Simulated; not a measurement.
Al2ZnO4 (Fd-3m, No. 227): coordinates from a relaxation with DFT, PAW plane waves, r2scan.

```
Zn Al O
1.0
     8.07876    0.00000    0.00000
     0.00000    8.07876    0.00000
     0.00000    0.00000    8.07876
Zn Al O
8 16 32
Direct
  0.75000 0.75000 0.75000
  0.00000 0.50000 0.00000
  0.75000 0.25000 0.25000
  0.00000 0.00000 0.50000
  0.25000 0.75000 0.25000
  0.50000 0.50000 0.50000
  0.25000 0.25000 0.75000
  0.50000 0.00000 0.00000
  0.12500 0.12500 0.12500
  0.62500 0.37500 0.87500
  0.87500 0.87500 0.12500
  0.87500 0.12500 0.87500
  0.12500 0.62500 0.62500
  0.62500 0.87500 0.37500
  0.87500 0.37500 0.62500
  0.87500 0.62500 0.37500
  0.62500 0.12500 0.62500
  0.12500 0.37500 0.37500
  0.37500 0.87500 0.62500
  0.37500 0.12500 0.37500
  0.62500 0.62500 0.12500
  0.12500 0.87500 0.87500
  0.37500 0.37500 0.12500
  0.37500 0.62500 0.87500
  0.88914 0.88914 0.88914
  0.86086 0.13914 0.63914
  0.11086 0.11086 0.88914
  0.63914 0.36086 0.63914
  0.88914 0.11086 0.11086
  0.86086 0.36086 0.86086
  0.11086 0.88914 0.11086
  0.63914 0.13914 0.86086
  0.88914 0.38914 0.38914
  0.86086 0.63914 0.13914
  0.11086 0.61086 0.38914
  0.63914 0.86086 0.13914
  0.88914 0.61086 0.61086
  0.86086 0.86086 0.36086
  0.11086 0.38914 0.61086
  0.63914 0.63914 0.36086
  0.38914 0.88914 0.38914
  0.36086 0.13914 0.13914
  0.61086 0.11086 0.38914
  0.13914 0.36086 0.13914
  0.38914 0.11086 0.61086
  0.36086 0.36086 0.36086
  0.61086 0.88914 0.61086
  0.13914 0.13914 0.36086
  0.38914 0.38914 0.88914
  0.36086 0.63914 0.63914
  0.61086 0.61086 0.88914
  0.13914 0.86086 0.63914
  0.38914 0.61086 0.11086
  0.36086 0.86086 0.86086
  0.61086 0.38914 0.11086
  0.13914 0.63914 0.86086
```

> What will a Z-contrast image along [110] show? Simulated incoherent Z contrast: every atom adds Z^1.8 spread by a probe of 0.66 Å full width; channelling and multiple scattering are left out. The probe carries 15 % of its weight in a tail 2.5 times as wide. Shot noise was added.

The columns repeat on a centred rectangular net of 5.71 × 8.08 Å (plane group c2mm). The brightest columns hold 1 Zn per repeat; in falling brightness follow 2 Al (about 45 %), 1 Al (about 20 %), 2 O (about 20 %). Brightness is counted from the darkest point of the image. The closest visible columns (Zn and O) are 1.12 Å apart in projection. Along the beam the structure repeats every 5.71 Å.

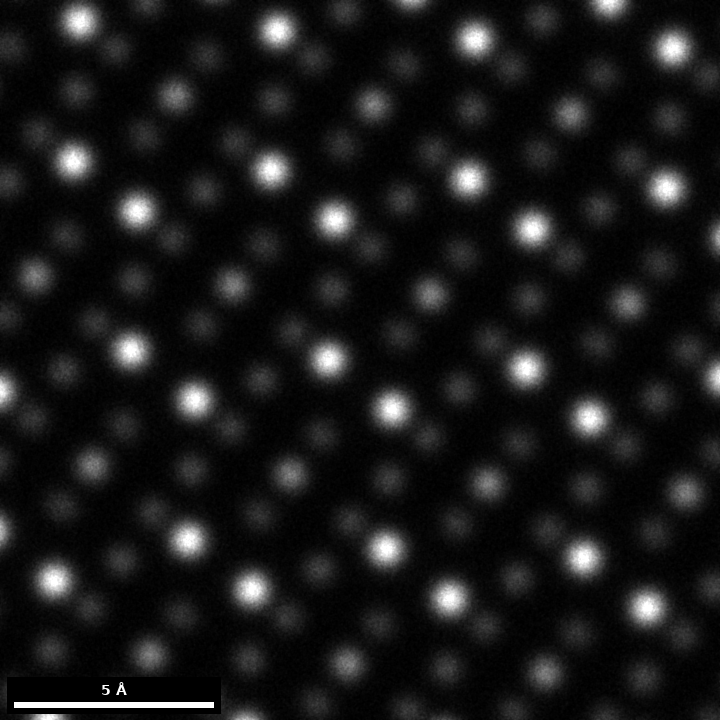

The simulated image.

The run behind this (14 atoms in its input) needed 89 s (wall time) on 2 threads of Arm Neoverse V2, with a peak memory of 0.9 GiB. Launch command: `dft run input.yaml --threads 2 --pin off --max-ram 3584MiB --backend cpu --events-out ev --progress --plain --runs-dir out`. The host was shared with other jobs. The program was a development build.
